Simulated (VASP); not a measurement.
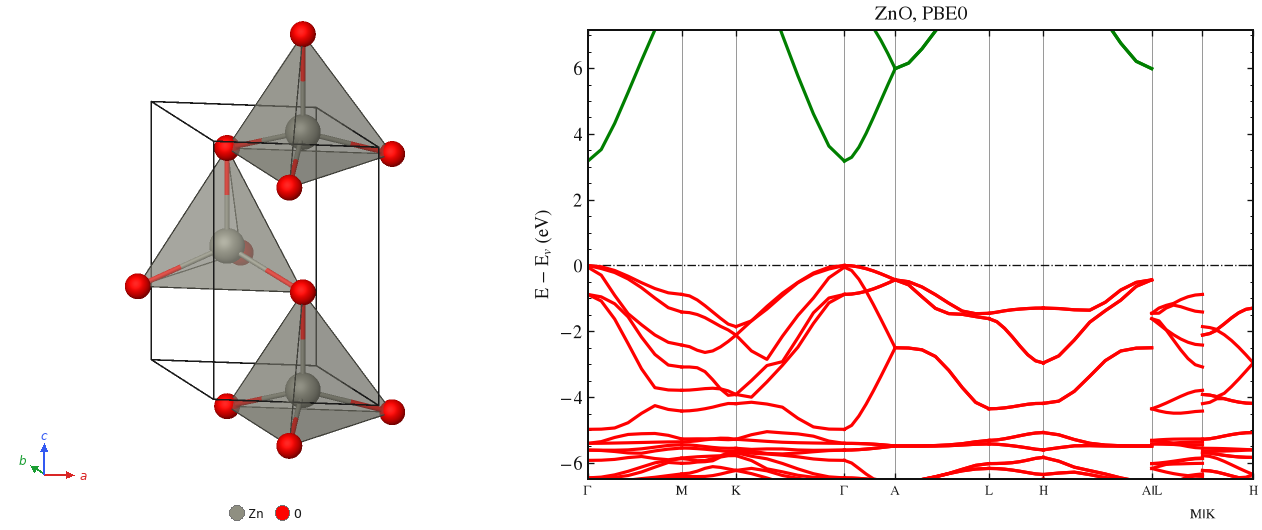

Band structure, beside the structure. Energies are counted from the top of the valence band.

Structure: wurtzite ZnO, space group P6_3mc (No. 186), 4 atoms in the cell; a = 3.249 Å, c = 5.206 Å (hexagonal axes).

VASP 6.6.1; PBE0, VASP PAW PBE potentials, release 64 (Zn, O), no spin polarisation, no spin-orbit coupling, 6×6×4 k mesh, 520 eV cutoff, Gaussian smearing of 0.02 eV.

### Metal, semiconductor or insulator, and what is the gap?

The material is gapped. The gap along this path is 3.17 eV and direct: both edges lie at Γ.

The PAW data sets were made with another functional. The k mesh is thin for exact exchange.

Run time: the PBE0 band structure behind this (4 atoms in its input) took 38 min of wall time on 4 MPI ranks of Intel Xeon Platinum 8375C (Ice Lake). Launch command: `mpirun -np 4 vasp_std > vasp.out`. The host was shared with other jobs.
